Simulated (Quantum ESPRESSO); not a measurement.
HgTe: single-point calculation (part 2 of 2)

Continued. System: HgTe (F-43m, 2 atoms in the cell). Method: Kohn-Sham DFT of a periodic cell, r2SCAN, SG15 PBE 1.2, no spin polarisation (Quantum ESPRESSO 7.5); cutoff 952.4 eV, 5×5×5 k-mesh, fermi-dirac of 0.05 eV. The structure derives from an entry of the Crystallography Open Database. The volume is scaled by 1.06.

Geometry of the input (Å; fractional positions):
```
0.0000  3.2775  3.2775
3.2775  0.0000  3.2775
3.2775  3.2775  0.0000
Hg 0.0000  0.0000  0.0000
Te 0.7500  0.7500  0.7500
```

The program's output, continued
```
          k =-0.0000 0.2828 0.0000 (  4701 PWs)   bands (ev):

  -109.6829 -56.9125 -56.9124 -56.9124 -27.9198 -27.9193 -27.9193 -27.9069
   -27.9067  -3.8508   0.9517   1.0050   1.0050   1.4026   1.4470   5.3590
     7.2762   7.2762   9.9803  11.7931  14.3200  14.3200  15.7229  17.7574
    18.8165  19.9198

          k = 0.1414 0.4243-0.1414 (  4700 PWs)   bands (ev):

  -109.6829 -56.9125 -56.9125 -56.9124 -27.9199 -27.9192 -27.9191 -27.9069
   -27.9066  -3.5884   1.0322   1.0870   1.2324   1.4596   1.4784   3.8002
     6.4653   6.7961  10.3444  12.3882  14.3346  14.9195  17.0075  18.6233
    19.1592  20.5296

          k =-0.4243-0.1414 0.4243 (  4683 PWs)   bands (ev):

  -109.6829 -56.9125 -56.9125 -56.9124 -27.9197 -27.9193 -27.9191 -27.9068
   -27.9067  -3.4821   1.0618   1.0875   1.4050   1.4360   1.7322   2.9864
     5.9127   6.9421  10.3399  13.1735  14.5528  15.0894  17.0867  18.1161
    18.6468  20.8090

          k =-0.2828 0.0000 0.2828 (  4692 PWs)   bands (ev):

  -109.6829 -56.9125 -56.9125 -56.9124 -27.9197 -27.9193 -27.9193 -27.9068
   -27.9067  -3.6901   1.0089   1.0319   1.1807   1.4079   1.4603   4.2826
     6.3840   7.5555  10.0921  13.2548  13.7937  13.8713  16.7532  18.1937
    18.4530  19.8707

          k = 0.0000-0.0000 0.2828 (  4701 PWs)   bands (ev):

  -109.6829 -56.9125 -56.9124 -56.9124 -27.9198 -27.9193 -27.9193 -27.9069
   -27.9067  -3.8508   0.9517   1.0050   1.0050   1.4026   1.4470   5.3590
     7.2762   7.2762   9.9803  11.7931  14.3200  14.3200  15.7229  17.7574
    18.8165  19.9196

          k = 0.1414 0.1414 0.1414 (  4711 PWs)   bands (ev):

  -109.6829 -56.9125 -56.9124 -56.9124 -27.9196 -27.9194 -27.9194 -27.9069
   -27.9069  -3.9088   0.9520   0.9520   0.9986   1.4251   1.4251   5.4328
     7.8051   7.8051   9.1250  13.0425  13.4844  13.4844  16.5466  17.4135
    17.4135  18.5010

          k = 0.2828 0.2828 0.0000 (  4692 PWs)   bands (ev):

  -109.6829 -56.9125 -56.9125 -56.9124 -27.9197 -27.9193 -27.9193 -27.9068
   -27.9067  -3.6901   1.0089   1.0319   1.1807   1.4079   1.4603   4.2826
     6.3840   7.5555  10.0921  13.2548  13.7937  13.8713  16.7532  18.1937
    18.4530  19.8707

          k =-0.2828-0.2828 0.5657 (  4683 PWs)   bands (ev):

  -109.6829 -56.9125 -56.9125 -56.9124 -27.9197 -27.9193 -27.9191 -27.9068
   -27.9067  -3.4821   1.0618   1.0875   1.4050   1.4360   1.7322   2.9864
     5.9127   6.9421  10.3399  13.1735  14.5528  15.0894  17.0867  18.1161
    18.6468  20.8090

          k =-0.1414-0.1414 0.4243 (  4700 PWs)   bands (ev):

  -109.6829 -56.9125 -56.9125 -56.9124 -27.9199 -27.9192 -27.9191 -27.9069
   -27.9066  -3.5884   1.0322   1.0870   1.2324   1.4596   1.4784   3.8002
     6.4653   6.7961  10.3444  12.3882  14.3346  14.9195  17.0075  18.6233
    19.1592  20.5296

          k = 0.1414-0.1414 0.4243 (  4700 PWs)   bands (ev):

  -109.6829 -56.9125 -56.9125 -56.9124 -27.9199 -27.9192 -27.9191 -27.9069
   -27.9066  -3.5884   1.0322   1.0870   1.2324   1.4596   1.4784   3.8002
     6.4653   6.7961  10.3444  12.3882  14.3346  14.9195  17.0075  18.6233
    19.1592  20.5296

          k = 0.2828-0.0000 0.2828 (  4692 PWs)   bands (ev):

  -109.6829 -56.9125 -56.9125 -56.9124 -27.9197 -27.9193 -27.9193 -27.9068
   -27.9067  -3.6901   1.0089   1.0319   1.1807   1.4079   1.4603   4.2826
     6.3840   7.5555  10.0921  13.2548  13.7937  13.8713  16.7532  18.1937
    18.4530  19.8707

          k = 0.4243 0.1414 0.1414 (  4700 PWs)   bands (ev):

  -109.6829 -56.9125 -56.9125 -56.9124 -27.9199 -27.9192 -27.9191 -27.9069
   -27.9066  -3.5884   1.0322   1.0870   1.2324   1.4596   1.4784   3.8002
     6.4653   6.7961  10.3444  12.3882  14.3346  14.9195  17.0075  18.6233
    19.1592  20.5296

          k =-0.1414-0.4243 0.7071 (  4712 PWs)   bands (ev):

  -109.6829 -56.9125 -56.9125 -56.9125 -27.9198 -27.9193 -27.9190 -27.9069
   -27.9065  -3.4188   1.1139   1.1372   1.3386   1.4368   1.7826   3.0483
     5.6322   6.2661  11.0947  12.8214  13.8399  16.0847  16.9207  18.9372
    20.5146  20.7317

          k = 0.0000-0.2828 0.5657 (  4712 PWs)   bands (ev):

  -109.6829 -56.9125 -56.9125 -56.9125 -27.9198 -27.9193 -27.9190 -27.9069
   -27.9065  -3.4188   1.1139   1.1372   1.3386   1.4368   1.7826   3.0483
     5.6322   6.2661  11.0947  12.8214  13.8399  16.0847  16.9207  18.9372
    20.5146  20.7317

          k =-0.4243 0.4243-0.1414 (  4683 PWs)   bands (ev):

  -109.6829 -56.9125 -56.9125 -56.9124 -27.9197 -27.9193 -27.9191 -27.9068
   -27.9067  -3.4821   1.0618   1.0875   1.4050   1.4360   1.7322   2.9864
     5.9127   6.9421  10.3399  13.1735  14.5528  15.0894  17.0867  18.1161
    18.6468  20.8090

          k =-0.2828 0.5657-0.2828 (  4683 PWs)   bands (ev):

  -109.6829 -56.9125 -56.9125 -56.9124 -27.9197 -27.9193 -27.9191 -27.9068
   -27.9067  -3.4821   1.0618   1.0875   1.4050   1.4360   1.7322   2.9864
     5.9127   6.9421  10.3399  13.1735  14.5528  15.0894  17.0867  18.1161
    18.6468  20.8090

          k =-0.1414 0.7071-0.4243 (  4712 PWs)   bands (ev):

  -109.6829 -56.9125 -56.9125 -56.9125 -27.9198 -27.9193 -27.9190 -27.9069
   -27.9065  -3.4188   1.1139   1.1372   1.3386   1.4368   1.7826   3.0483
     5.6322   6.2661  11.0947  12.8214  13.8399  16.0847  16.9207  18.9372
    20.5146  20.7317

          k =-0.7071 0.1414 0.1414 (  4700 PWs)   bands (ev):

  -109.6829 -56.9125 -56.9125 -56.9125 -27.9201 -27.9191 -27.9189 -27.9069
   -27.9065  -3.3776   1.1074   1.2007   1.2923   1.4626   1.9036   2.8246
     5.5530   6.2760  10.6056  12.1017  15.7959  16.3028  16.6485  18.9548
    20.6312  21.4013

          k =-0.5657 0.2828-0.0000 (  4712 PWs)   bands (ev):

  -109.6829 -56.9125 -56.9125 -56.9125 -27.9198 -27.9193 -27.9190 -27.9069
   -27.9065  -3.4188   1.1139   1.1372   1.3386   1.4368   1.7826   3.0483
     5.6322   6.2661  11.0947  12.8214  13.8399  16.0847  16.9207  18.9372
    20.5146  20.7317

          k =-0.2828 0.2828 0.0000 (  4692 PWs)   bands (ev):

  -109.6829 -56.9125 -56.9125 -56.9124 -27.9197 -27.9193 -27.9193 -27.9068
   -27.9067  -3.6901   1.0089   1.0319   1.1807   1.4079   1.4603   4.2826
     6.3840   7.5555  10.0921  13.2548  13.7937  13.8713  16.7532  18.1937
    18.4530  19.8707

          k =-0.1414 0.4243-0.1414 (  4700 PWs)   bands (ev):

  -109.6829 -56.9125 -56.9125 -56.9124 -27.9199 -27.9192 -27.9191 -27.9069
   -27.9066  -3.5884   1.0322   1.0870   1.2324   1.4596   1.4784   3.8002
     6.4653   6.7961  10.3444  12.3882  14.3346  14.9195  17.0075  18.6233
    19.1592  20.5296

          k = 0.0000 0.5657-0.2828 (  4712 PWs)   bands (ev):

  -109.6829 -56.9125 -56.9125 -56.9125 -27.9198 -27.9193 -27.9190 -27.9069
   -27.9065  -3.4188   1.1139   1.1372   1.3386   1.4368   1.7826   3.0483
     5.6322   6.2661  11.0947  12.8214  13.8399  16.0847  16.9207  18.9372
    20.5146  20.7317

          k =-0.5657-0.0000 0.2828 (  4712 PWs)   bands (ev):

  -109.6829 -56.9125 -56.9125 -56.9125 -27.9198 -27.9193 -27.9190 -27.9069
   -27.9065  -3.4188   1.1139   1.1372   1.3386   1.4368   1.7826   3.0483
     5.6322   6.2661  11.0947  12.8214  13.8399  16.0847  16.9207  18.9372
    20.5146  20.7317

          k =-0.4243 0.1414 0.1414 (  4700 PWs)   bands (ev):

  -109.6829 -56.9125 -56.9125 -56.9124 -27.9199 -27.9192 -27.9191 -27.9069
   -27.9066  -3.5884   1.0322   1.0870   1.2324   1.4596   1.4784   3.8002
     6.4653   6.7961  10.3444  12.3882  14.3346  14.9195  17.0075  18.6233
    19.1592  20.5296

          k =-0.2828 0.2828 0.2828 (  4702 PWs)   bands (ev):

  -109.6829 -56.9125 -56.9124 -56.9124 -27.9198 -27.9192 -27.9192 -27.9068
   -27.9068  -3.6086   1.0176   1.0176   1.4413   1.4413   1.4645   3.3138
     7.3218   7.3218   9.0932  13.7900  13.7900  14.9336  16.2049  18.3370
    18.3370  20.5365

          k =-0.1414 0.4243 0.1414 (  4700 PWs)   bands (ev):

  -109.6829 -56.9125 -56.9125 -56.9124 -27.9199 -27.9192 -27.9191 -27.9069
   -27.9066  -3.5884   1.0322   1.0870   1.2324   1.4596   1.4784   3.8002
     6.4653   6.7961  10.3444  12.3882  14.3346  14.9195  17.0075  18.6233
    19.1592  20.5296

          k =-0.0000 0.5657 0.0000 (  4696 PWs)   bands (ev):

  -109.6829 -56.9125 -56.9125 -56.9125 -27.9203 -27.9189 -27.9189 -27.9070
   -27.9064  -3.4445   1.0921   1.1996   1.1996   1.4796   1.6145   3.3369
     6.1994   6.1994  10.3207  11.2354  16.1374  16.7690  16.7690  19.2753
    20.8129  21.3257

          k =-0.5657 0.0000 0.5657 (  4700 PWs)   bands (ev):

  -109.6829 -56.9125 -56.9125 -56.9125 -27.9201 -27.9191 -27.9189 -27.9069
   -27.9065  -3.3776   1.1074   1.2007   1.2923   1.4626   1.9036   2.8246
     5.5530   6.2760  10.6056  12.1017  15.7959  16.3028  16.6485  18.9548
    20.6312  21.4012

          k =-0.4243 0.1414 0.4243 (  4683 PWs)   bands (ev):

  -109.6829 -56.9125 -56.9125 -56.9124 -27.9197 -27.9193 -27.9191 -27.9068
   -27.9067  -3.4821   1.0618   1.0875   1.4050   1.4360   1.7322   2.9864
     5.9127   6.9421  10.3399  13.1735  14.5528  15.0894  17.0867  18.1161
    18.6468  20.8090

          k =-0.1414 0.1414 0.4243 (  4700 PWs)   bands (ev):

  -109.6829 -56.9125 -56.9125 -56.9124 -27.9199 -27.9192 -27.9191 -27.9069
   -27.9066  -3.5884   1.0322   1.0870   1.2324   1.4596   1.4784   3.8002
     6.4653   6.7961  10.3444  12.3882  14.3346  14.9195  17.0075  18.6233
    19.1592  20.5296

          k = 0.0000 0.2828 0.2828 (  4692 PWs)   bands (ev):

  -109.6829 -56.9125 -56.9125 -56.9124 -27.9197 -27.9193 -27.9193 -27.9068
   -27.9067  -3.6901   1.0089   1.0319   1.1807   1.4079   1.4603   4.2826
     6.3840   7.5555  10.0921  13.2548  13.7937  13.8713  16.7532  18.1937
    18.4530  19.8707

          k = 0.1414 0.4243 0.1414 (  4700 PWs)   bands (ev):

  -109.6829 -56.9125 -56.9125 -56.9124 -27.9199 -27.9192 -27.9191 -27.9069
   -27.9066  -3.5884   1.0322   1.0870   1.2324   1.4596   1.4784   3.8002
     6.4653   6.7961  10.3444  12.3882  14.3346  14.9195  17.0075  18.6233
    19.1592  20.5296

          k =-0.4243-0.1414 0.7071 (  4712 PWs)   bands (ev):

  -109.6829 -56.9125 -56.9125 -56.9125 -27.9198 -27.9193 -27.9190 -27.9069
   -27.9065  -3.4188   1.1139   1.1372   1.3386   1.4368   1.7826   3.0483
     5.6322   6.2661  11.0947  12.8214  13.8399  16.0847  16.9207  18.9372
    20.5146  20.7317

          k =-0.2828 0.0000 0.5657 (  4712 PWs)   bands (ev):

  -109.6829 -56.9125 -56.9125 -56.9125 -27.9198 -27.9193 -27.9190 -27.9069
   -27.9065  -3.4188   1.1139   1.1372   1.3386   1.4368   1.7826   3.0483
     5.6322   6.2661  11.0947  12.8214  13.8399  16.0847  16.9207  18.9372
    20.5146  20.7317

          k = 0.0000-0.0000 0.5657 (  4696 PWs)   bands (ev):

  -109.6829 -56.9125 -56.9125 -56.9125 -27.9203 -27.9189 -27.9189 -27.9070
   -27.9064  -3.4445   1.0921   1.1996   1.1996   1.4796   1.6145   3.3369
     6.1994   6.1994  10.3207  11.2354  16.1374  16.7690  16.7690  19.2753
    20.8129  21.3257

          k = 0.1414 0.1414 0.4243 (  4700 PWs)   bands (ev):

  -109.6829 -56.9125 -56.9125 -56.9124 -27.9199 -27.9192 -27.9191 -27.9069
   -27.9066  -3.5884   1.0322   1.0870   1.2324   1.4596   1.4784   3.8002
     6.4653   6.7961  10.3444  12.3882  14.3346  14.9195  17.0075  18.6233
    19.1592  20.5297

          k = 0.2828 0.2828 0.2828 (  4702 PWs)   bands (ev):

  -109.6829 -56.9125 -56.9124 -56.9124 -27.9198 -27.9192 -27.9192 -27.9068
   -27.9068  -3.6086   1.0176   1.0176   1.4413   1.4413   1.4645   3.3138
     7.3218   7.3218   9.0932  13.7900  13.7900  14.9336  16.2049  18.3370
    18.3370  20.5365

          k =-0.2828-0.2828 0.8485 (  4683 PWs)   bands (ev):

  -109.6829 -56.9125 -56.9125 -56.9124 -27.9197 -27.9193 -27.9191 -27.9068
   -27.9067  -3.4821   1.0618   1.0875   1.4050   1.4360   1.7322   2.9864
     5.9127   6.9421  10.3399  13.1735  14.5528  15.0894  17.0867  18.1161
    18.6468  20.8090

          k =-0.1414-0.1414 0.7071 (  4700 PWs)   bands (ev):

  -109.6829 -56.9125 -56.9125 -56.9125 -27.9201 -27.9191 -27.9189 -27.9069
   -27.9065  -3.3776   1.1074   1.2007   1.2923   1.4626   1.9036   2.8246
     5.5530   6.2760  10.6056  12.1017  15.7959  16.3028  16.6485  18.9548
    20.6312  21.4012

          k =-0.5657 0.5657-0.0000 (  4700 PWs)   bands (ev):

  -109.6829 -56.9125 -56.9125 -56.9125 -27.9201 -27.9191 -27.9189 -27.9069
   -27.9065  -3.3776   1.1074   1.2007   1.2923   1.4626   1.9036   2.8246
     5.5530   6.2760  10.6056  12.1017  15.7959  16.3028  16.6485  18.9548
    20.6312  21.4012

          k =-0.4243 0.7071-0.1414 (  4712 PWs)   bands (ev):

  -109.6829 -56.9125 -56.9125 -56.9125 -27.9198 -27.9193 -27.9190 -27.9069
   -27.9065  -3.4188   1.1139   1.1372   1.3386   1.4368   1.7826   3.0483
     5.6322   6.2661  11.0947  12.8214  13.8399  16.0847  16.9207  18.9372
    20.5146  20.7317

          k =-0.2828 0.8485-0.2828 (  4683 PWs)   bands (ev):

  -109.6829 -56.9125 -56.9125 -56.9124 -27.9197 -27.9193 -27.9191 -27.9068
   -27.9067  -3.4821   1.0618   1.0875   1.4050   1.4360   1.7322   2.9864
     5.9127   6.9421  10.3399  13.1735  14.5528  15.0894  17.0867  18.1161
    18.6468  20.8090

          k =-0.8485 0.2828 0.2828 (  4683 PWs)   bands (ev):

  -109.6829 -56.9125 -56.9125 -56.9124 -27.9197 -27.9193 -27.9191 -27.9068
   -27.9067  -3.4821   1.0618   1.0875   1.4050   1.4360   1.7322   2.9864
     5.9127   6.9421  10.3399  13.1735  14.5528  15.0894  17.0867  18.1161
    18.6468  20.8090

          k =-0.7071 0.4243 0.1414 (  4712 PWs)   bands (ev):

  -109.6829 -56.9125 -56.9125 -56.9125 -27.9198 -27.9193 -27.9190 -27.9069
   -27.9065  -3.4188   1.1139   1.1372   1.3386   1.4368   1.7826   3.0483
     5.6322   6.2661  11.0947  12.8214  13.8399  16.0847  16.9207  18.9372
    20.5146  20.7317

          k =-0.4243 0.4243 0.1414 (  4683 PWs)   bands (ev):

  -109.6829 -56.9125 -56.9125 -56.9124 -27.9197 -27.9193 -27.9191 -27.9068
   -27.9067  -3.4821   1.0618   1.0875   1.4050   1.4360   1.7322   2.9864
     5.9127   6.9421  10.3399  13.1735  14.5528  15.0894  17.0867  18.1161
    18.6468  20.8090

          k =-0.2828 0.5657 0.0000 (  4712 PWs)   bands (ev):

  -109.6829 -56.9125 -56.9125 -56.9125 -27.9198 -27.9193 -27.9190 -27.9069
   -27.9065  -3.4188   1.1139   1.1372   1.3386   1.4368   1.7826   3.0483
     5.6322   6.2661  11.0947  12.8214  13.8399  16.0847  16.9207  18.9372
    20.5146  20.7317

          k =-0.1414 0.7071-0.1414 (  4700 PWs)   bands (ev):

  -109.6829 -56.9125 -56.9125 -56.9125 -27.9201 -27.9191 -27.9189 -27.9069
   -27.9065  -3.3776   1.1074   1.2007   1.2923   1.4626   1.9036   2.8246
     5.5530   6.2760  10.6056  12.1017  15.7959  16.3028  16.6485  18.9548
    20.6312  21.4012

          k =-0.7071 0.1414 0.4243 (  4712 PWs)   bands (ev):

  -109.6829 -56.9125 -56.9125 -56.9125 -27.9198 -27.9193 -27.9190 -27.9069
   -27.9065  -3.4188   1.1139   1.1372   1.3386   1.4368   1.7826   3.0483
     5.6322   6.2661  11.0947  12.8214  13.8399  16.0847  16.9207  18.9372
    20.5146  20.7317

          k =-0.5657 0.2828 0.2828 (  4683 PWs)   bands (ev):

  -109.6829 -56.9125 -56.9125 -56.9124 -27.9197 -27.9193 -27.9191 -27.9068
   -27.9067  -3.4821   1.0618   1.0875   1.4050   1.4360   1.7322   2.9864
     5.9127   6.9421  10.3399  13.1735  14.5528  15.0894  17.0867  18.1161
    18.6468  20.8090

     the Fermi energy is     8.1937 ev

!    total energy              =    -484.26125643 Ry
     estimated scf accuracy    <          7.6E-09 Ry
     smearing contrib. (-TS)   =      -0.00011551 Ry
     internal energy E=F+TS    =    -484.26114092 Ry

     The total energy is F=E-TS. E is the sum of the following terms:
     one-electron contribution =    -313.08367649 Ry
     hartree contribution      =     158.28636492 Ry
     xc contribution           =     -45.22908592 Ry
     ewald contribution        =    -284.23474344 Ry

     convergence has been achieved in  11 iterations

     Computing stress (Cartesian axis) and pressure

          total   stress  (Ry/bohr**3)                   (kbar)     P=        2.13
   0.00001450  -0.00000000   0.00000000            2.13       -0.00        0.00
  -0.00000000   0.00001450   0.00000000           -0.00        2.13        0.00
   0.00000000   0.00000000   0.00001450            0.00        0.00        2.13

=------------------------------------------------------------------------------=
   JOB DONE.
=------------------------------------------------------------------------------=
```

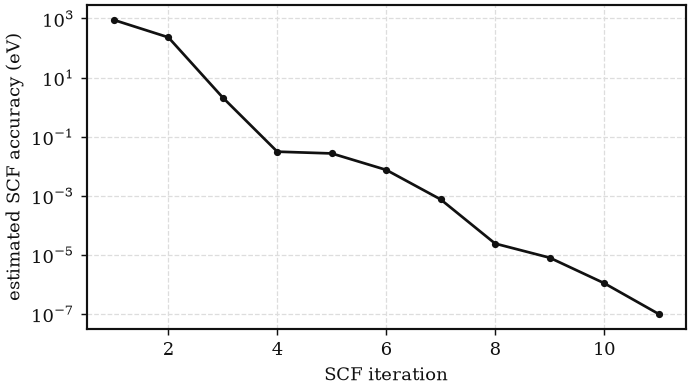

**Figure 1.** Convergence of the self-consistent field: estimated SCF accuracy against the iteration. The field takes 11 iterations in all.

Results in brief

```tsv
quantity	value
outcome	converged
space group (tolerance 0.01 Å)	F-43m (216)
electrons treated	36
free energy	−6588.7100 eV
Fermi energy	8.194 eV
gap on the k-point mesh	none (metallic)
pressure	0.21 GPa
wall time	6.2 min (CPU time 12 min)
peak memory	0.32 GiB
```

Remarks

Further notes kept with the run: potentials made for another functional. Points of doubt noted for this run: coarse mesh; potentials made for another functional. Spin–orbit coupling is left out, which matters for Hg.

Hardware: 2 MPI ranks of Arm Neoverse N1. The host was shared with other jobs.
